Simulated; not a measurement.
**In₂Se₃: density, localisation and related maps**

Input

```
crystal:
  lattice:
    - [7.3486930915, 0.0, 0.0]
    - [-3.6743465457, 6.3641549018, 0.0]
    - [0.0, 0.0, 19.9449881834]
  atoms:
    - { symbol: In, position: [0.3388525542, 0.9892754765, 0.001169535] }
    - { symbol: In, position: [0.0107245235, 0.3495770777, 0.3345028683] }
    - { symbol: In, position: [-0.0017141687, 0.6970635196, 0.4717454854] }
    - { symbol: In, position: [1.0017141687, 0.3029364804, 0.9717454854] }
    - { symbol: In, position: [0.9892754765, 0.6504229223, 0.8345028683] }
    - { symbol: In, position: [0.3495770777, 0.3388525542, 0.1678362016] }
    - { symbol: In, position: [0.6504229223, 0.6611474458, 0.6678362016] }
    - { symbol: In, position: [0.6611474458, 0.0107245235, 0.501169535] }
    - { symbol: In, position: [0.3012223116, -0.0017141687, 0.6384121521] }
    - { symbol: In, position: [0.3029364804, 0.3012223116, 0.8050788187] }
    - { symbol: In, position: [0.6987776884, 1.0017141687, 0.1384121521] }
    - { symbol: In, position: [0.6970635196, 0.6987776884, 0.3050788187] }
    - { symbol: Se, position: [0.6804711333, 0.024082103, 0.6349207346] }
    - { symbol: Se, position: [0.629859252, 0.670004307, 0.4510082037] }
    - { symbol: Se, position: [0.9343331724, 0.2703647291, 0.8290720314] }
    - { symbol: Se, position: [0.959854945, 0.629859252, 0.6176748704] }
    - { symbol: Se, position: [0.3436109697, 0.3195288667, 0.3015874013] }
    - { symbol: Se, position: [0.0656668276, 0.7296352709, 0.3290720314] }
    - { symbol: Se, position: [0.975917897, 0.6563890303, 0.9682540679] }
    - { symbol: Se, position: [0.670004307, 0.040145055, 0.284341537] }
    - { symbol: Se, position: [0.3195288667, 0.975917897, 0.1349207346] }
    - { symbol: Se, position: [0.2703647291, 0.3360315567, 0.6624053647] }
    - { symbol: Se, position: [0.6639684433, 0.9343331724, 0.995738698] }
    - { symbol: Se, position: [0.3360315567, 0.0656668276, 0.495738698] }
    - { symbol: Se, position: [0.6563890303, 0.6804711333, 0.8015874013] }
    - { symbol: Se, position: [0.329995693, 0.959854945, 0.784341537] }
    - { symbol: Se, position: [0.7296352709, 0.6639684433, 0.1624053647] }
    - { symbol: Se, position: [0.370140748, 0.329995693, 0.9510082037] }
    - { symbol: Se, position: [0.040145055, 0.370140748, 0.1176748704] }
    - { symbol: Se, position: [0.024082103, 0.3436109697, 0.4682540679] }
basis:
  ecutwfc: 500
kpoints:
  mp_grid: { grid: [6, 6, 2] }
  band_path:
    path:
      - [[0.0, 0.0, 0.0], [0.5, 0.0, 0.0], [0.33333333, 0.33333333, 0.0], [0.0, 0.0, 0.0], [0.0, 0.0, 0.5], [0.5, 0.0, 0.5], [0.33333333, 0.33333333, 0.5], [0.0, 0.0, 0.5]]
      - [[0.5, 0.0, 0.5], [0.5, 0.0, 0.0]]
      - [[0.33333333, 0.33333333, 0.5], [0.33333333, 0.33333333, 0.0]]
    npoints: 10
hamiltonian:
  xc: r2scan
scf:
  occupations: { method: gaussian, width: 0.02 }
  n_extra_bands: 75
output:
  forces: true
  stress: true
  eigenvalues: true
  populations: true
  dos: { projected: true, de: 0.02, nscf_kmesh: { grid: [9, 9, 3] } }
  bader: false
  write_density: true
  write_potential: true
  elf: true
  volumetric_format: npy
```

Command:

```sh
dft run input.yaml --threads 8 --pin off --max-ram 22528MiB --backend cpu --events-out ev --progress --plain --runs-dir out
```

Below, planes, directions and counts refer to the conventional cell (a = 7.35 Å, b = 7.35 Å, c = 19.94 Å, α = 90.00°, β = 90.00°, γ = 120.00°).

Space group P6₁; a cell that goes back to a database of computed crystals (as listed there, or changed since), not necessarily the ambient phase.

The calculation used an electronic-structure code, DFT r2SCAN, scalar-relativistic, plane waves, PAW.

In a PAW calculation such maps are meaningful between the atoms, not at the nuclei.

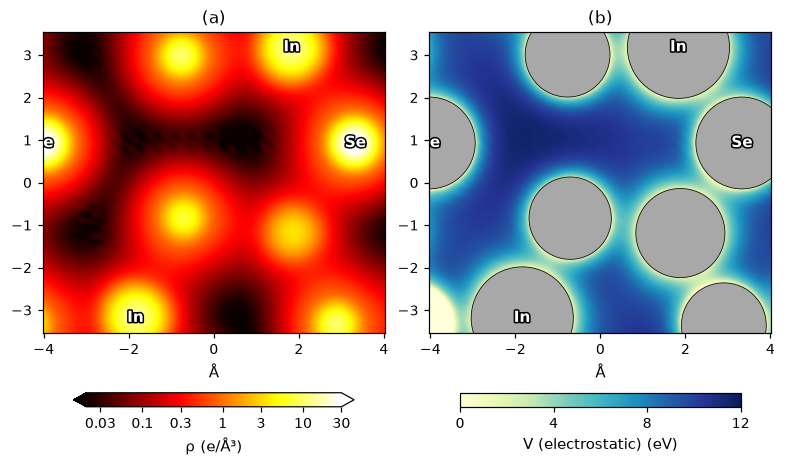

Figure 1. (a) valence pseudo-density; (b) electrostatic potential (local pseudopotential plus Hartree) felt by an electron on the (001) plane of the conventional cell. Grey discs cover the atomic cores in the potential map.

Describe what can be read from this map.

The section cuts through In and Se sites.
Atoms just off the plane (In, 0.6 Å away and Se, 0.4 Å away) can leave unmarked features too.
In–Se (2.70 Å): ρ at the midpoint is about 0.38 e/Å³.
Between the atoms the lowest density in this plane is 0.01 e/Å³.
Outside the cores the potential energy rises away from the atoms and is highest about 2.1 Å from the nearest atoms; its zero is arbitrary.

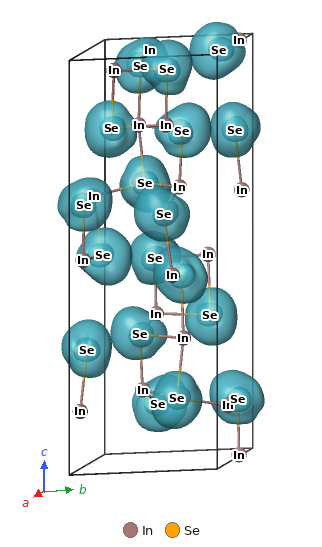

Figure 2. Isosurface of the electron localisation function at 0.7 (cyan), seen slightly off an axis. Only the valence region is drawn (cores and ρ < 0.01 e/Å³ removed). Sticks mark near contacts.

Describe the localisation domains.

The ELF exceeds this value in 18 regions wrapped around Se (the valence shell of each), counted in one cell of 30 atoms. Any copies at cell faces, edges or corners count once. Profiles from the grid: In–Se (2.60 Å): the ELF is about 0.55 at the midpoint. In–Se (2.65 Å): the ELF is about 0.55 at the midpoint.

Metal or insulator at this level of theory?

It is gapped, with a Kohn–Sham gap of 1.5 eV at the computed k-points, an upper bound to the gap of this method.

Time and hardware: the r2SCAN single point behind this (30 atoms in its input) took 25 min of wall time on 8 threads of Intel Xeon at 2.5 GHz (Skylake/Cascade Lake), with a peak memory of 19 GiB. The host was shared with other jobs. The program was a development build.
